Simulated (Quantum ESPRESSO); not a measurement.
System: zincblende AlAs, space group F-43m (No. 216), 2 atoms in the primitive cell.

```
As Al
1.0
     0.00000    2.83040    2.83040
     2.83040    0.00000    2.83040
     2.83040    2.83040    0.00000
As Al
1 1
Direct
  0.75000 0.75000 0.75000
  0.00000 0.00000 0.00000
```

Level of theory: AM05, PseudoDojo 0.4.1 SR PBE standard, no spin polarisation, no spin-orbit coupling, 8×8×8 k mesh, 1143 eV cutoff, Fermi-Dirac smearing of 0.05 eV; code Quantum ESPRESSO 7.5.

What does the calculation give for the electronic structure? The path is Γ–X–W–K–Γ–L–U–W–L–K|U–X.

The material is gapped. The gap along this path is 1.40 eV and indirect, from the valence-band top at Γ to the conduction-band bottom at X; the smallest direct gap is 1.98 eV, at Γ. Three bands meet at the valence-band top at Γ: it is triply degenerate (spin aside). The top valence band spans 2.8 eV and the lowest conduction band 2.9 eV. The direct gaps are 4.02 eV at U, 1.98 eV at Γ and 7.14 eV at W.

The potentials were made for another functional. Spin-orbit coupling is left out, which matters for As. LDA, GGA and most meta-GGA functionals understate gaps.

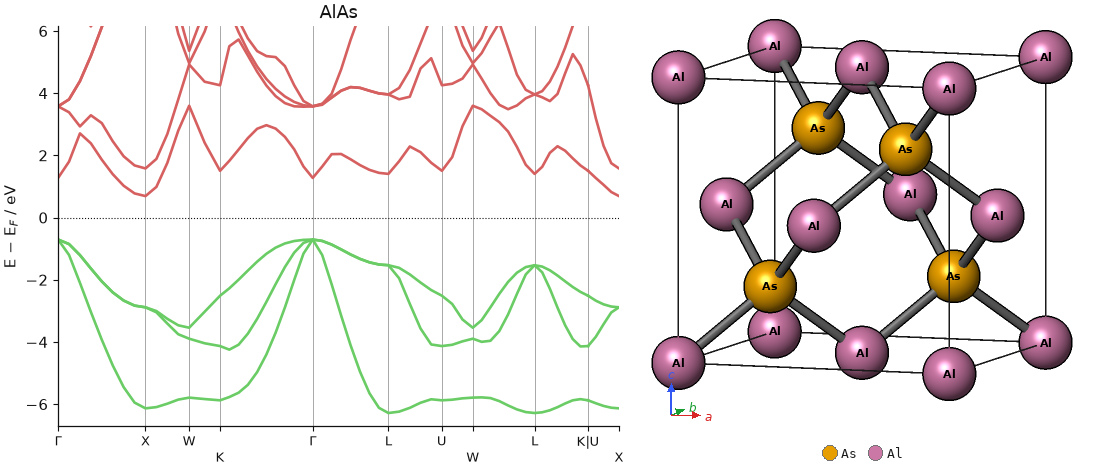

Band structure, beside the structure. Energies are counted from the Fermi level. The path has few k points, so lines between them are rough.

The AM05 band structure behind this (2 atoms in its input) took 60 s of wall time on one thread of Arm Neoverse V2. The host was shared with other jobs, which can slow a run.
